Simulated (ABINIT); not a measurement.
## Geometry relaxation, with input and output: LaP (part 2 of 2)

LaP (Fm-3m, 2 atoms in the cell); Kohn-Sham DFT of a periodic cell, PBEsol, PseudoDojo NC SR PBEsol v0.4.1 standard, no spin polarisation (ABINIT 10.8.3); cutoff 1496.63 eV, 6×6×6 k-mesh, fermi-dirac of 0.05 eV. The structure derives from an entry of the Crystallography Open Database.

Geometry of the input (Å; fractional positions):
```
0.0000  3.0125  3.0125
3.0125  0.0000  3.0125
3.0125  3.0125  0.0000
La 0.0000  0.0000  0.0000
P  0.5000  0.5000  0.5000
```

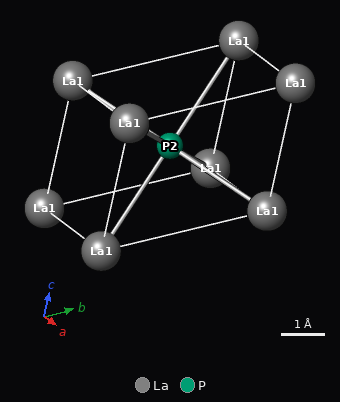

The geometry at step 2 of the log (ball-and-stick view of the cell of the calculation, seen slightly off an axis; atoms are numbered from 1 in the order of the input).

Output, continued
```
--- !ResultsGS
iteration_state: {dtset: 1, itime: 2, icycle: 1, }
comment   : Summary of ground state results
lattice_vectors:
- [  0.0000000,   5.6827492,   5.6827492, ]
- [  5.6827492,   0.0000000,   5.6827492, ]
- [  5.6827492,   5.6827492,   0.0000000, ]
lattice_lengths: [   8.03662,    8.03662,    8.03662, ]
lattice_angles: [ 60.000,  60.000,  60.000, ] # degrees, (23, 13, 12)
lattice_volume:   3.6703330E+02
convergence: {deltae: -2.323E-12, res2:  6.166E-13, residm:  2.512E-04, diffor: null, }
etotal    :  -4.21481050E+01
entropy   :   0.00000000E+00
fermie    :   2.33807396E-01
cartesian_stress_tensor: # hartree/bohr^3
- [  4.59071888E-05,   0.00000000E+00,   0.00000000E+00, ]
- [  0.00000000E+00,   4.59071888E-05,   0.00000000E+00, ]
- [  0.00000000E+00,   0.00000000E+00,   4.59071888E-05, ]
pressure_GPa:  -1.3506E+00
xred      :
- [  0.0000E+00,   0.0000E+00,   0.0000E+00, La]
- [  5.0000E-01,   5.0000E-01,   5.0000E-01,  P]
cartesian_forces: # hartree/bohr
- [ -0.00000000E+00,  -0.00000000E+00,  -0.00000000E+00, ]
- [ -0.00000000E+00,  -0.00000000E+00,  -0.00000000E+00, ]
force_length_stats: {min:   0.00000000E+00, max:   0.00000000E+00, mean:   0.00000000E+00, }
...

 Integrated electronic density in atomic spheres:
 ------------------------------------------------
 Atom  Sphere_radius  Integrated_density
    1        2.00000          6.00710908
    2        2.00000          2.72884337

---OUTPUT-----------------------------------------------------------------------

 Cartesian coordinates (xcart) [bohr]
  0.00000000000000E+00  0.00000000000000E+00  0.00000000000000E+00
  5.68274921075919E+00  5.68274921075919E+00  5.68274921075919E+00
 Reduced coordinates (xred)
  0.00000000000000E+00  0.00000000000000E+00  0.00000000000000E+00
  5.00000000000000E-01  5.00000000000000E-01  5.00000000000000E-01
 Cartesian forces (fcart) [Ha/bohr]; max,rms= 0.00000E+00 0.00000E+00 (free atoms)
 -0.00000000000000E+00 -0.00000000000000E+00 -0.00000000000000E+00
 -0.00000000000000E+00 -0.00000000000000E+00 -0.00000000000000E+00
 Gradient of E wrt nuclear positions in reduced coordinates (gred)
  0.00000000000000E+00  0.00000000000000E+00  0.00000000000000E+00
  0.00000000000000E+00  0.00000000000000E+00  0.00000000000000E+00
 Scale of Primitive Cell (acell) [bohr]
  8.03662100542065E+00  8.03662100542065E+00  8.03662100542065E+00
 Real space primitive translations (rprimd) [bohr]
  0.00000000000000E+00  5.68274921075919E+00  5.68274921075919E+00
  5.68274921075919E+00  0.00000000000000E+00  5.68274921075919E+00
  5.68274921075919E+00  5.68274921075919E+00  0.00000000000000E+00
 Unitary Cell Volume (ucvol) [Bohr^3]=  3.67033298446828E+02
 Angles (23,13,12)= [degrees]
  6.00000000000000E+01  6.00000000000000E+01  6.00000000000000E+01
 Lengths [Bohr]
  8.03662100542065E+00  8.03662100542065E+00  8.03662100542065E+00
 Stress tensor in cartesian coordinates (strten) [Ha/bohr^3]
  4.59071888059661E-05  0.00000000000000E+00  0.00000000000000E+00
  0.00000000000000E+00  4.59071888059661E-05  0.00000000000000E+00
  0.00000000000000E+00  0.00000000000000E+00  4.59071888059678E-05
 Total energy (etotal) [Ha]= -4.21481050246137E+01

 Difference of energy with previous step (new-old):
           Absolute (Ha)=-1.02243E-04
           Relative     =-2.42581E-06

--- Iteration: ( 3/50) Internal Cycle: (1/1)
--------------------------------------------------------------------------------

---SELF-CONSISTENT-FIELD CONVERGENCE--------------------------------------------

--- !BeginCycle
iteration_state: {dtset: 1, itime: 3, icycle: 1, }
solver: {iscf: 7, nstep: 80, nline: 4, wfoptalg: 0, }
tolerances: {tolvrs: 1.00E-12, }
...

     iter   Etot(hartree)      deltaE(h)  residm     vres2
 ETOT  1  -42.147783143677    -4.215E+01 8.768E-03 1.328E+01
 ETOT  2  -42.148192970811    -4.098E-04 7.314E-03 1.268E+00
 ETOT  3  -42.148251974281    -5.900E-05 7.708E-03 1.387E-01
 ETOT  4  -42.148257261818    -5.288E-06 7.949E-04 2.226E-03
 ETOT  5  -42.148257373362    -1.115E-07 1.226E-03 2.445E-05
 ETOT  6  -42.148257384761    -1.140E-08 5.286E-04 1.030E-05
 ETOT  7  -42.148257389518    -4.757E-09 7.077E-04 1.900E-06
 ETOT  8  -42.148257391529    -2.011E-09 3.456E-04 3.975E-07
 ETOT  9  -42.148257392431    -9.024E-10 2.631E-04 3.139E-08
 ETOT 10  -42.148257392828    -3.969E-10 2.607E-04 1.692E-07
 ETOT 11  -42.148257393027    -1.989E-10 1.319E-04 1.177E-08
 ETOT 12  -42.148257393115    -8.821E-11 2.062E-04 8.202E-08
 ETOT 13  -42.148257393157    -4.187E-11 9.161E-05 4.766E-08
 ETOT 14  -42.148257393177    -1.983E-11 1.689E-04 1.193E-07
 ETOT 15  -42.148257393190    -1.357E-11 7.141E-05 4.690E-08
 ETOT 16  -42.148257393194    -3.077E-12 1.488E-04 4.127E-08
 ETOT 17  -42.148257393197    -3.595E-12 7.237E-05 3.199E-08
 ETOT 18  -42.148257393199    -1.933E-12 1.300E-04 2.999E-08
 ETOT 19  -42.148257393199     4.263E-13 9.337E-05 3.717E-08
 ETOT 20  -42.148257393200    -9.237E-13 1.127E-04 5.282E-10
 ETOT 21  -42.148257393202    -2.025E-12 8.452E-05 1.606E-08
 ETOT 22  -42.148257393200     1.727E-12 9.712E-05 4.648E-09
 ETOT 23  -42.148257393202    -1.769E-12 1.222E-04 2.468E-09
 ETOT 24  -42.148257393198     3.546E-12 9.253E-05 5.202E-10
 ETOT 25  -42.148257393199    -4.405E-13 2.567E-04 1.816E-10
 ETOT 26  -42.148257393200    -1.670E-12 1.008E-04 2.240E-11
 ETOT 27  -42.148257393199     1.087E-12 2.660E-04 1.483E-13

 At SCF step   27       vres2   =  1.48E-13 < tolvrs=  1.00E-12 =>converged.

 Cartesian components of stress tensor (hartree/bohr^3)
  sigma(1 1)= -1.11036374E-06  sigma(3 2)=  0.00000000E+00
  sigma(2 2)= -1.11036374E-06  sigma(3 1)=  0.00000000E+00
  sigma(3 3)= -1.11036374E-06  sigma(2 1)=  0.00000000E+00

--- !ResultsGS
iteration_state: {dtset: 1, itime: 3, icycle: 1, }
comment   : Summary of ground state results
lattice_vectors:
- [  0.0000000,   5.6479428,   5.6479428, ]
- [  5.6479428,   0.0000000,   5.6479428, ]
- [  5.6479428,   5.6479428,   0.0000000, ]
lattice_lengths: [   7.98740,    7.98740,    7.98740, ]
lattice_angles: [ 60.000,  60.000,  60.000, ] # degrees, (23, 13, 12)
lattice_volume:   3.6033037E+02
convergence: {deltae:  1.087E-12, res2:  1.483E-13, residm:  2.660E-04, diffor: null, }
etotal    :  -4.21482574E+01
entropy   :   0.00000000E+00
fermie    :   2.39857203E-01
cartesian_stress_tensor: # hartree/bohr^3
- [ -1.11036374E-06,   0.00000000E+00,   0.00000000E+00, ]
- [  0.00000000E+00,  -1.11036374E-06,   0.00000000E+00, ]
- [  0.00000000E+00,   0.00000000E+00,  -1.11036374E-06, ]
pressure_GPa:   3.2668E-02
xred      :
- [  0.0000E+00,   0.0000E+00,   0.0000E+00, La]
- [  5.0000E-01,   5.0000E-01,   5.0000E-01,  P]
cartesian_forces: # hartree/bohr
- [ -0.00000000E+00,  -0.00000000E+00,  -0.00000000E+00, ]
- [ -0.00000000E+00,  -0.00000000E+00,  -0.00000000E+00, ]
force_length_stats: {min:   0.00000000E+00, max:   0.00000000E+00, mean:   0.00000000E+00, }
...

 Integrated electronic density in atomic spheres:
 ------------------------------------------------
 Atom  Sphere_radius  Integrated_density
    1        2.00000          6.05551760
    2        2.00000          2.76588810

---OUTPUT-----------------------------------------------------------------------

 Cartesian coordinates (xcart) [bohr]
  0.00000000000000E+00  0.00000000000000E+00  0.00000000000000E+00
  5.64794280128730E+00  5.64794280128730E+00  5.64794280128730E+00
 Reduced coordinates (xred)
  0.00000000000000E+00  0.00000000000000E+00  0.00000000000000E+00
  5.00000000000000E-01  5.00000000000000E-01  5.00000000000000E-01
 Cartesian forces (fcart) [Ha/bohr]; max,rms= 0.00000E+00 0.00000E+00 (free atoms)
 -0.00000000000000E+00 -0.00000000000000E+00 -0.00000000000000E+00
 -0.00000000000000E+00 -0.00000000000000E+00 -0.00000000000000E+00
 Gradient of E wrt nuclear positions in reduced coordinates (gred)
  0.00000000000000E+00  0.00000000000000E+00  0.00000000000000E+00
  0.00000000000000E+00  0.00000000000000E+00  0.00000000000000E+00
 Scale of Primitive Cell (acell) [bohr]
  7.98739730908799E+00  7.98739730908799E+00  7.98739730908799E+00
 Real space primitive translations (rprimd) [bohr]
  0.00000000000000E+00  5.64794280128730E+00  5.64794280128730E+00
  5.64794280128730E+00  0.00000000000000E+00  5.64794280128730E+00
  5.64794280128730E+00  5.64794280128730E+00  0.00000000000000E+00
 Unitary Cell Volume (ucvol) [Bohr^3]=  3.60330367894207E+02
 Angles (23,13,12)= [degrees]
  6.00000000000000E+01  6.00000000000000E+01  6.00000000000000E+01
 Lengths [Bohr]
  7.98739730908799E+00  7.98739730908799E+00  7.98739730908799E+00
 Stress tensor in cartesian coordinates (strten) [Ha/bohr^3]
 -1.11036374052503E-06  0.00000000000000E+00  0.00000000000000E+00
  0.00000000000000E+00 -1.11036374053023E-06  0.00000000000000E+00
  0.00000000000000E+00  0.00000000000000E+00 -1.11036374052763E-06
 Total energy (etotal) [Ha]= -4.21482573931991E+01

 Difference of energy with previous step (new-old):
           Absolute (Ha)=-1.52369E-04
           Relative     =-3.61507E-06

--- Iteration: ( 4/50) Internal Cycle: (1/1)
--------------------------------------------------------------------------------

---SELF-CONSISTENT-FIELD CONVERGENCE--------------------------------------------

--- !BeginCycle
iteration_state: {dtset: 1, itime: 4, icycle: 1, }
solver: {iscf: 7, nstep: 80, nline: 4, wfoptalg: 0, }
tolerances: {tolvrs: 1.00E-12, }
...

     iter   Etot(hartree)      deltaE(h)  residm     vres2
 ETOT  1  -42.148257229354    -4.215E+01 2.571E-04 7.072E-03
 ETOT  2  -42.148257445042    -2.157E-07 2.384E-04 6.376E-04
 ETOT  3  -42.148257474530    -2.949E-08 6.875E-05 7.841E-05
 ETOT  4  -42.148257477528    -2.997E-09 2.418E-04 1.089E-06
 ETOT  5  -42.148257477585    -5.790E-11 6.210E-05 1.099E-08
 ETOT  6  -42.148257477591    -5.095E-12 1.915E-04 6.326E-09
 ETOT  7  -42.148257477596    -5.201E-12 4.942E-05 6.778E-10
 ETOT  8  -42.148257477599    -2.863E-12 1.484E-04 3.079E-10
 ETOT  9  -42.148257477598     5.613E-13 4.290E-05 6.938E-11
 ETOT 10  -42.148257477598     2.629E-13 1.078E-04 4.953E-10
 ETOT 11  -42.148257477599    -8.242E-13 3.397E-05 2.123E-10
 ETOT 12  -42.148257477598     1.634E-13 7.840E-05 2.288E-10
 ETOT 13  -42.148257477599    -7.745E-13 2.699E-05 2.089E-10
 ETOT 14  -42.148257477597     2.593E-12 5.632E-05 3.300E-10
 ETOT 15  -42.148257477598    -1.101E-12 1.992E-05 2.363E-10
 ETOT 16  -42.148257477601    -3.674E-12 4.073E-05 1.103E-10
 ETOT 17  -42.148257477598     3.823E-12 1.692E-05 4.267E-11
 ETOT 18  -42.148257477598    -1.066E-13 3.022E-05 2.473E-11
 ETOT 19  -42.148257477599    -1.236E-12 1.627E-05 4.696E-11
 ETOT 20  -42.148257477602    -2.586E-12 2.244E-05 2.570E-12
 ETOT 21  -42.148257477599     3.020E-12 1.564E-05 1.317E-10
 ETOT 22  -42.148257477601    -2.039E-12 1.703E-05 9.120E-13

 At SCF step   22       vres2   =  9.12E-13 < tolvrs=  1.00E-12 =>converged.

 Cartesian components of stress tensor (hartree/bohr^3)
  sigma(1 1)=  1.94244684E-08  sigma(3 2)=  0.00000000E+00
  sigma(2 2)=  1.94244684E-08  sigma(3 1)=  0.00000000E+00
  sigma(3 3)=  1.94244684E-08  sigma(2 1)=  0.00000000E+00

--- !ResultsGS
iteration_state: {dtset: 1, itime: 4, icycle: 1, }
comment   : Summary of ground state results
lattice_vectors:
- [  0.0000000,   5.6487501,   5.6487501, ]
- [  5.6487501,   0.0000000,   5.6487501, ]
- [  5.6487501,   5.6487501,   0.0000000, ]
lattice_lengths: [   7.98854,    7.98854,    7.98854, ]
lattice_angles: [ 60.000,  60.000,  60.000, ] # degrees, (23, 13, 12)
lattice_volume:   3.6048491E+02
convergence: {deltae: -2.039E-12, res2:  9.120E-13, residm:  1.703E-05, diffor: null, }
etotal    :  -4.21482575E+01
entropy   :   0.00000000E+00
fermie    :   2.39716093E-01
cartesian_stress_tensor: # hartree/bohr^3
- [  1.94244684E-08,   0.00000000E+00,   0.00000000E+00, ]
- [  0.00000000E+00,   1.94244684E-08,   0.00000000E+00, ]
- [  0.00000000E+00,   0.00000000E+00,   1.94244684E-08, ]
pressure_GPa:  -5.7149E-04
xred      :
- [  0.0000E+00,   0.0000E+00,   0.0000E+00, La]
- [  5.0000E-01,   5.0000E-01,   5.0000E-01,  P]
cartesian_forces: # hartree/bohr
- [ -0.00000000E+00,  -0.00000000E+00,  -0.00000000E+00, ]
- [ -0.00000000E+00,  -0.00000000E+00,  -0.00000000E+00, ]
force_length_stats: {min:   0.00000000E+00, max:   0.00000000E+00, mean:   0.00000000E+00, }
...

 Integrated electronic density in atomic spheres:
 ------------------------------------------------
 Atom  Sphere_radius  Integrated_density
    1        2.00000          6.05677614
    2        2.00000          2.76652893

---OUTPUT-----------------------------------------------------------------------

 Cartesian coordinates (xcart) [bohr]
  0.00000000000000E+00  0.00000000000000E+00  0.00000000000000E+00
  5.64875012409387E+00  5.64875012409387E+00  5.64875012409387E+00
 Reduced coordinates (xred)
  0.00000000000000E+00  0.00000000000000E+00  0.00000000000000E+00
  5.00000000000000E-01  5.00000000000000E-01  5.00000000000000E-01
 Cartesian forces (fcart) [Ha/bohr]; max,rms= 0.00000E+00 0.00000E+00 (free atoms)
 -0.00000000000000E+00 -0.00000000000000E+00 -0.00000000000000E+00
 -0.00000000000000E+00 -0.00000000000000E+00 -0.00000000000000E+00
 Gradient of E wrt nuclear positions in reduced coordinates (gred)
  0.00000000000000E+00  0.00000000000000E+00  0.00000000000000E+00
  0.00000000000000E+00  0.00000000000000E+00  0.00000000000000E+00
 Scale of Primitive Cell (acell) [bohr]
  7.98853903595025E+00  7.98853903595025E+00  7.98853903595025E+00
 Real space primitive translations (rprimd) [bohr]
  0.00000000000000E+00  5.64875012409387E+00  5.64875012409387E+00
  5.64875012409387E+00  0.00000000000000E+00  5.64875012409387E+00
  5.64875012409387E+00  5.64875012409387E+00  0.00000000000000E+00
 Unitary Cell Volume (ucvol) [Bohr^3]=  3.60484907972647E+02
 Angles (23,13,12)= [degrees]
  6.00000000000000E+01  6.00000000000000E+01  6.00000000000000E+01
 Lengths [Bohr]
  7.98853903595025E+00  7.98853903595025E+00  7.98853903595025E+00
 Stress tensor in cartesian coordinates (strten) [Ha/bohr^3]
  1.94244684165526E-08  0.00000000000000E+00  0.00000000000000E+00
  0.00000000000000E+00  1.94244684165526E-08  0.00000000000000E+00
  0.00000000000000E+00  0.00000000000000E+00  1.94244684174200E-08
 Total energy (etotal) [Ha]= -4.21482574776006E+01

 Difference of energy with previous step (new-old):
           Absolute (Ha)=-8.44015E-08
           Relative     =-2.00249E-09

 At Broyd/MD step   4, gradients are converged :
  max grad (force/stress) = 1.9424E-06 < tolmxf= 2.0000E-05 ha/bohr (free atoms)

================================================================================

 ----iterations are completed or convergence reached----

 Mean square residual over all n,k,spin=   14.439E-08; max=  17.031E-06
 reduced coordinates (array xred) for    2 atoms
       0.000000000000      0.000000000000      0.000000000000
       0.500000000000      0.500000000000      0.500000000000
 rms dE/dt=  0.0000E+00; max dE/dt=  0.0000E+00; dE/dt below (all hartree)
    1       0.000000000000      0.000000000000      0.000000000000
    2       0.000000000000      0.000000000000      0.000000000000

 cartesian coordinates (angstrom) at end:
    1      0.00000000000000     0.00000000000000     0.00000000000000
    2      2.98918983372807     2.98918983372807     2.98918983372807

 cartesian forces (hartree/bohr) at end:
    1     -0.00000000000000    -0.00000000000000    -0.00000000000000
    2     -0.00000000000000    -0.00000000000000    -0.00000000000000
 frms,max,avg= 0.0000000E+00 0.0000000E+00   0.000E+00  0.000E+00  0.000E+00 h/b

 cartesian forces (eV/Angstrom) at end:
    1     -0.00000000000000    -0.00000000000000    -0.00000000000000
    2     -0.00000000000000    -0.00000000000000    -0.00000000000000
 frms,max,avg= 0.0000000E+00 0.0000000E+00   0.000E+00  0.000E+00  0.000E+00 e/A
 length scales=  7.988539035950  7.988539035950  7.988539035950 bohr
              =  4.227352803366  4.227352803366  4.227352803366 angstroms
 Fermi (or HOMO) energy (hartree) =   0.23972   Average Vxc (hartree)=  -0.37284
 Eigenvalues (hartree) for nkpt=  16  k points:
 kpt#   1, nband= 15, wtk=  0.00463, kpt=  0.0000  0.0000  0.0000 (reduced coord)
  -0.92381   -0.31770   -0.31770   -0.31770   -0.09945    0.24291    0.24291    0.24291
   0.30297    0.30297    0.30297    0.33617    0.33617    0.33817    0.36033
      occupation numbers for kpt#   1
   2.00000    2.00000    2.00000    2.00000    2.00000    0.29864    0.29864    0.29864
   0.00000    0.00000    0.00000    0.00000    0.00000    0.00000    0.00000
 prteigrs : prtvol=0 or 1, do not print more k-points.

--- !EnergyTerms
iteration_state     : {dtset: 1, itime: 4, icycle: 1, }
comment             : Components of total free energy in Hartree
kinetic             :  1.10271761311212E+01
hartree             :  4.10182252519575E+00
xc                  : -1.03979927171725E+01
Ewald energy        : -3.49307573717664E+01
psp_core            :  1.61549194782221E+00
local_psp           : -1.83769659473431E+01
non_local_psp       :  4.81309721190047E+00
internal            : -4.21481282202424E+01
'-kT*entropy'       : -1.29257358158857E-04
total_energy        : -4.21482574776006E+01
total_energy_eV     : -1.14691251381805E+03
band_energy         : -2.80877703896076E+00
...

 Cartesian components of stress tensor (hartree/bohr^3)
  sigma(1 1)=  1.94244684E-08  sigma(3 2)=  0.00000000E+00
  sigma(2 2)=  1.94244684E-08  sigma(3 1)=  0.00000000E+00
  sigma(3 3)=  1.94244684E-08  sigma(2 1)=  0.00000000E+00

-Cartesian components of stress tensor (GPa)         [Pressure= -5.7149E-04 GPa]
- sigma(1 1)=  5.71487591E-04  sigma(3 2)=  0.00000000E+00
- sigma(2 2)=  5.71487591E-04  sigma(3 1)=  0.00000000E+00
- sigma(3 3)=  5.71487591E-04  sigma(2 1)=  0.00000000E+00

== END DATASET(S) ==============================================================
================================================================================

 -outvars: echo values of variables after computation  --------
            acell      7.9885390360E+00  7.9885390360E+00  7.9885390360E+00 Bohr
           etotal     -4.2148257478E+01
            fcart     -0.0000000000E+00 -0.0000000000E+00 -0.0000000000E+00
                      -0.0000000000E+00 -0.0000000000E+00 -0.0000000000E+00
            rprim      0.0000000000E+00  7.0710678119E-01  7.0710678119E-01
                       7.0710678119E-01  0.0000000000E+00  7.0710678119E-01
                       7.0710678119E-01  7.0710678119E-01  0.0000000000E+00
           strten      1.9424468417E-08  1.9424468417E-08  1.9424468417E-08
                       0.0000000000E+00  0.0000000000E+00  0.0000000000E+00
           xangst      0.0000000000E+00  0.0000000000E+00  0.0000000000E+00
                       2.9891898337E+00  2.9891898337E+00  2.9891898337E+00
             xred      0.0000000000E+00  0.0000000000E+00  0.0000000000E+00
                       5.0000000000E-01  5.0000000000E-01  5.0000000000E-01
 Calculation completed.
```

Trajectory as extended XYZ (Å, eV, eV/Å), 4 frames, from step=0 to step=3
```
2
Lattice="0.0000 3.0125 3.0125 3.0125 0.0000 3.0125 3.0125 3.0125 0.0000" Properties=species:S:1:pos:R:3:forces:R:3 step=0 energy=-1146.90558
La    0.0000    0.0000    0.0000    0.0000   0.0000   0.0000
P     3.0125    3.0125    3.0125    0.0000   0.0000   0.0000
2
Lattice="0.0000 3.0072 3.0072 3.0072 0.0000 3.0072 3.0072 3.0072 0.0000" Properties=species:S:1:pos:R:3:forces:R:3 step=1 energy=-1146.90837
La    0.0000    0.0000    0.0000    0.0000   0.0000   0.0000
P     3.0072    3.0072    3.0072    0.0000   0.0000   0.0000
2
Lattice="0.0000 2.9888 2.9888 2.9888 0.0000 2.9888 2.9888 2.9888 0.0000" Properties=species:S:1:pos:R:3:forces:R:3 step=2 energy=-1146.91251
La    0.0000    0.0000    0.0000    0.0000   0.0000   0.0000
P     2.9888    2.9888    2.9888    0.0000   0.0000   0.0000
2
Lattice="0.0000 2.9892 2.9892 2.9892 0.0000 2.9892 2.9892 2.9892 0.0000" Properties=species:S:1:pos:R:3:forces:R:3 step=3 energy=-1146.91251
La    0.0000    0.0000    0.0000    0.0000   0.0000   0.0000
P     2.9892    2.9892    2.9892    0.0000   0.0000   0.0000
```

Key numbers

| quantity | value |
| --- | --- |
| outcome | converged |
| space group (tolerance 0.01 Å) | Fm-3m (225) |
| electrons treated | 16 |
| free energy | −1146.9125 eV |
| Fermi energy | 6.523 eV |
| gap on the k-point mesh | none (metallic) |
| pressure | 0.00 GPa |
| final volume | 53.42 Å³ |
| largest force (length of the vector) at the end | under 0.001 eV/Å |
| final cell | a = 4.227 Å, b = 4.227 Å, c = 4.227 Å, α = 60.00°, β = 60.00°, γ = 60.00° |
| hardware | 1 thread of Arm Neoverse V2, 24 GiB of memory available, shared host |
| wall time | 11 min |
| peak memory | 0.16 GiB |
